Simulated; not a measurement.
Cell and atoms:

```yaml
crystal:
  lattice:
    - [6.39313, 0.00000, 0.00000]
    - [0.00000, 5.20857, 0.00000]
    - [0.00000, 0.00000, 24.45938]
  atoms:
    - { symbol: Ga, position: [0.50000, 0.00081, 0.33055] }
    - { symbol: Ga, position: [0.00000, 0.00081, 0.33055] }
    - { symbol: N, position: [0.50000, 0.62419, 0.33055] }
    - { symbol: N, position: [0.00000, 0.62419, 0.33055] }
    - { symbol: Ga, position: [0.75000, 0.50081, 0.36828] }
    - { symbol: Ga, position: [0.25000, 0.50081, 0.36828] }
    - { symbol: N, position: [0.75000, 0.12419, 0.36828] }
    - { symbol: N, position: [0.25000, 0.12419, 0.36828] }
    - { symbol: Ga, position: [0.75000, 0.00081, 0.44373] }
    - { symbol: Ga, position: [0.25000, 0.00081, 0.44373] }
    - { symbol: N, position: [0.75000, 0.62419, 0.44373] }
    - { symbol: N, position: [0.25000, 0.62419, 0.44373] }
    - { symbol: Ga, position: [0.00151, 0.50253, 0.48081] }
    - { symbol: Ga, position: [0.49849, 0.50254, 0.48082] }
    - { symbol: N, position: [0.00104, 0.12558, 0.48018] }
    - { symbol: N, position: [0.49895, 0.12558, 0.48018] }
    - { symbol: Ga, position: [0.98888, 0.00028, 0.55712] }
    - { symbol: Ga, position: [0.51097, 0.00028, 0.55712] }
    - { symbol: N, position: [0.00217, 0.62750, 0.55822] }
    - { symbol: N, position: [0.49772, 0.62750, 0.55823] }
    - { symbol: Ga, position: [0.24992, 0.50754, 0.59757] }
    - { symbol: Ga, position: [0.74995, 0.47590, 0.58525] }
    - { symbol: N, position: [0.24993, 0.13030, 0.58829] }
    - { symbol: N, position: [0.74993, 0.12613, 0.59296] }
    - { symbol: F, position: [0.24995, 0.02465, 0.64358] }
    - { symbol: F, position: [0.24984, 0.54240, 0.66945] }
```

Question: Characterise the structure given above.

Answer: Chemical formula Ga6N6F. The cell has 26 atoms, namely 12 Ga, 12 N, 2 F. Coordination numbers (contacts within bonding distance): Ga 3 to 4 (mean 3.8), N 3 to 4 (mean 3.8) and F 1.

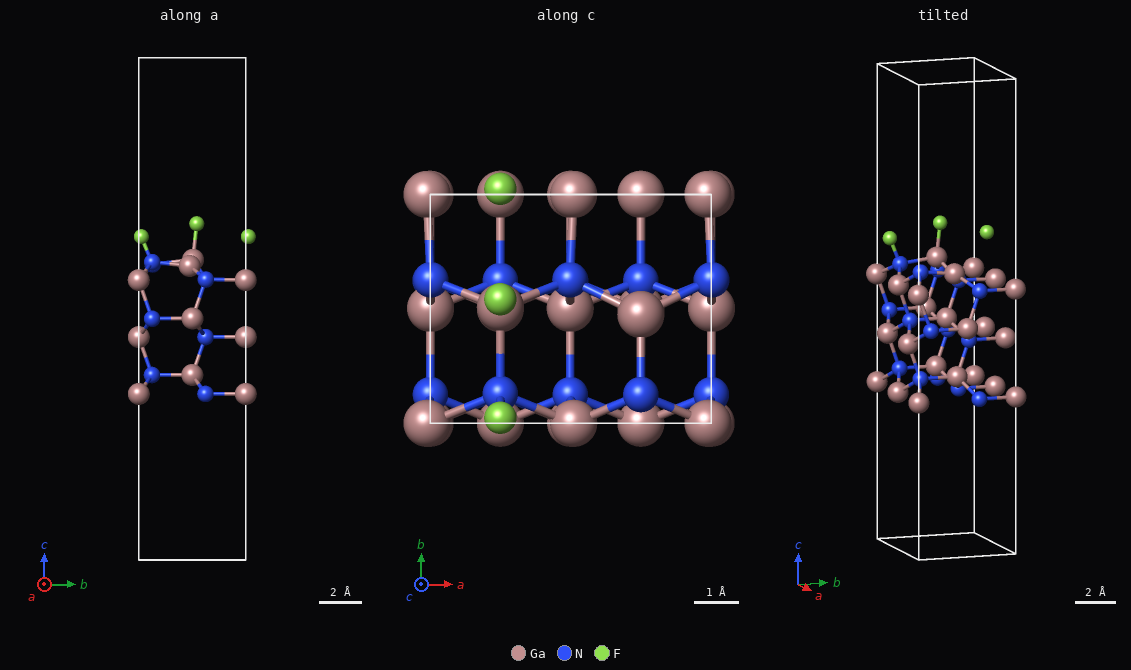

An orthographic ball-and-stick view of the structure, along the a axis, along the c axis and slightly off an axis. One simulation cell is framed, with atoms on its boundary repeated. Colours: gallium pink, nitrogen blue, fluorine green.

It derives from a structure based on an entry of the Crystallography Open Database, from which, or from its relaxed cell, a slab was cut and an adsorbate added. The atoms were relaxed in a fixed cell with DFT PBE+D3(BJ), scalar-relativistic, plane waves, PAW, but for twelve held in place.

Some atoms or directions were held in place while the rest relaxed, and force components of up to 2.0 eV/Å remain.

Cost: the PBE+D3(BJ) relaxation behind this (26 atoms in its input) took 21 min (wall time) on 4 threads of Arm Neoverse V1, with a peak memory of 2.4 GiB. Command: `dft run input.yaml --threads 4 --pin off --max-ram 10240MiB --backend cpu --events-out ev --progress --plain --runs-dir out`. The host was shared, and the program was a development build.
